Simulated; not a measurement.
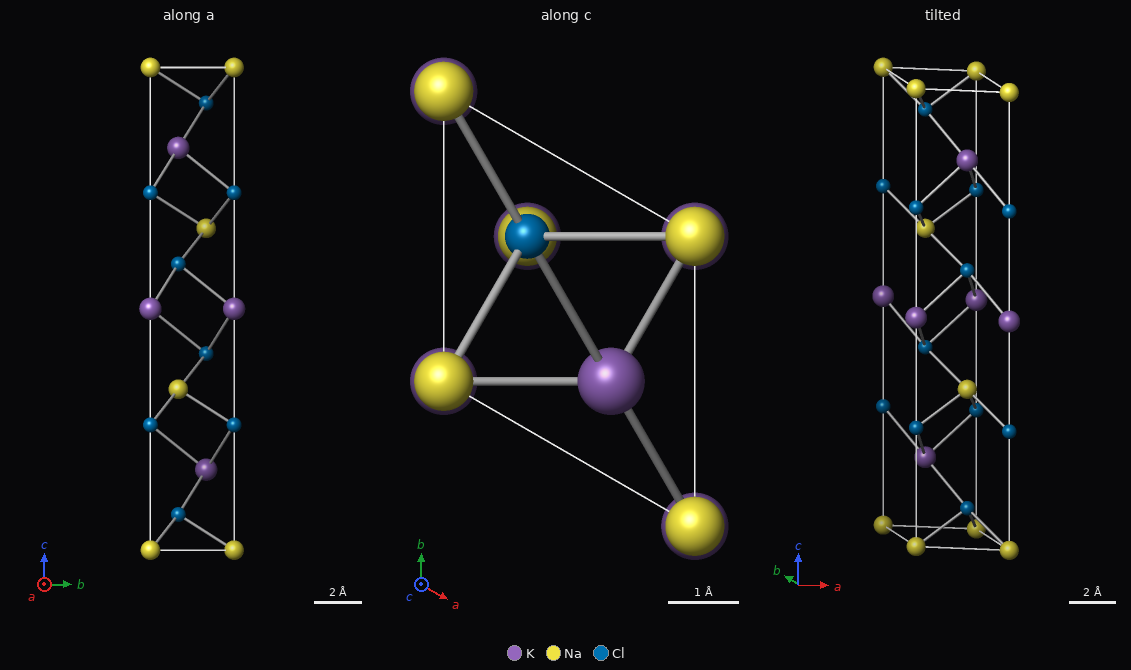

Shown here is a ball-and-stick view of the crystal, taken along the a axis, along the c axis and slightly off an axis. One conventional unit cell is outlined, and atoms on its boundary appear in each equivalent place.

Q: Formula?

A: KNaCl2. The cell holds 3 K, 3 Na, 6 Cl, counting shared atoms by their share.

Q: Space group?

A: R-3m (No. 166), with K on 3b, Na on 3a and Cl on 6c.

Q: What structure family is shown?

A: Α-NaFeO₂ type.

Q: In how many dimensions do the bonds extend?

A: The bonds build a three-dimensional framework.

The structure was taken from a structure listed in the Materials Project. Earlier steps of the study may have refined or changed the cell and positions. A calculation with the program used it as input.

Timing: a run of the PBEsol single point behind this (4 atoms in its input) took 0.62 s on 4 threads of Intel Xeon 6975P-C (Granite Rapids), with a peak memory of 0.47 GiB. The host was shared, so the time is rough. The program was a development build.
